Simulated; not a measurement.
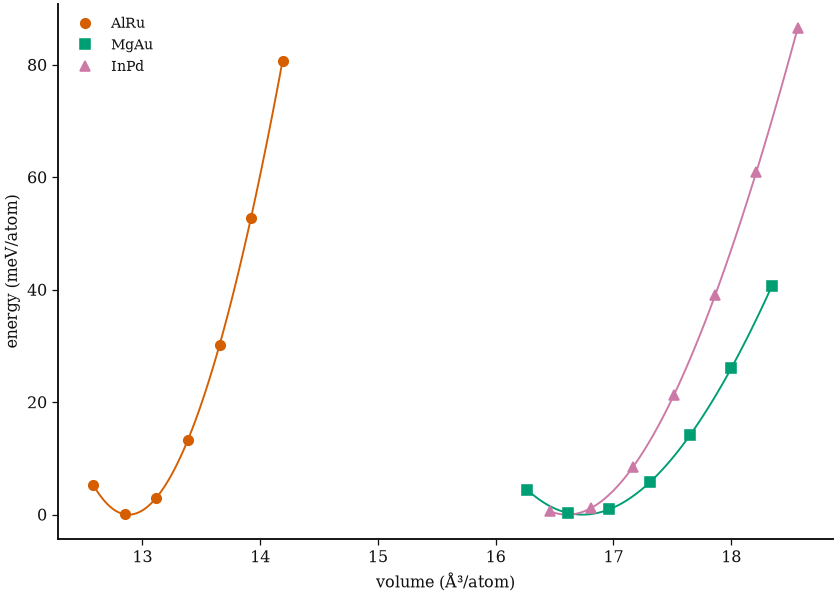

The figure shows the energy against volume, with one curve for each compound, for AlRu, InPd and MgAu (all in space group Pm-3m (No. 221)).

Method: plane-wave DFT, no spin polarisation; energies at scaled volumes of the given cell, shape and fractions fixed, counted from the fit's minimum, third-order Birch-Murnaghan fit. Level: LDA.

- occupations: Fermi–Dirac
- smearing width: 0.05 eV
- potentials: built-in PAW
- wave cutoff: 420 eV
- density cutoff: 1680 eV

Settings that differ: AlRu: k mesh 9×9×9; MgAu: k mesh 8×8×8; InPd: k mesh 8×8×8.

Tabulate the plotted points.

AlRu:
| volume (Å³/atom) | energy (meV/atom) |
| --- | --- |
| 12.58 | 5.27 |
| 12.85 | 0.06 |
| 13.12 | 3.03 |
| 13.39 | 13.31 |
| 13.65 | 30.14 |
| 13.92 | 52.81 |
| 14.19 | 80.69 |

MgAu:
| volume (Å³/atom) | energy (meV/atom) |
| --- | --- |
| 16.27 | 4.41 |
| 16.61 | 0.29 |
| 16.96 | 0.91 |
| 17.31 | 5.72 |
| 17.65 | 14.23 |
| 18.00 | 26.00 |
| 18.35 | 40.66 |

InPd:
| volume (Å³/atom) | energy (meV/atom) |
| --- | --- |
| 16.46 | 0.60 |
| 16.81 | 1.25 |
| 17.16 | 8.39 |
| 17.51 | 21.23 |
| 17.86 | 39.02 |
| 18.21 | 61.02 |
| 18.56 | 86.48 |

Note: spin-orbit coupling left out, heavy elements (MgAu).

Run times: 3 timed runs behind this (LDA equation of state; inputs of 2 atoms) took 5.8 to 9.5 s of wall time each, on 2 threads of various AMD EPYC, Arm Neoverse and Intel Xeon processors. The hosts were shared, so the times are rough. The program was a development build.
